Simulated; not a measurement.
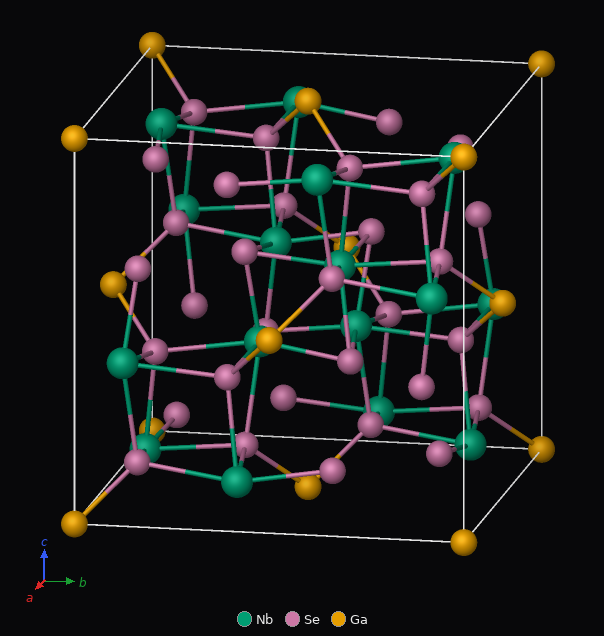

Ball-and-stick drawing of the structure, looking slightly off an axis. Lines trace the edges of the conventional unit cell.

Bonding distances used: Ga–Se up to 3.07 Å, Nb–Se up to 3.36 Å (cut-off distances).

The composition is Nb$_{4}$GaSe$_{8}$.

Question: Describe the coordination of Nb.

Answer: Each Nb has six Se in a distorted octahedral arrangement. Some metal-metal contacts may not be counted.

Question: In how many dimensions do the bonds extend?

Answer: The bonds build a three-dimensional framework.

What is drawn is a structure as deposited in the Crystallography Open Database, scaled to 101.8 % of the listed volume; it hasn't been relaxed. It was run through an electronic-structure code as a DFT input.

Time and hardware: the run behind this (13 atoms in its input) needed 5.2 min (wall time) on one thread (processor not recorded). The program was a development build.
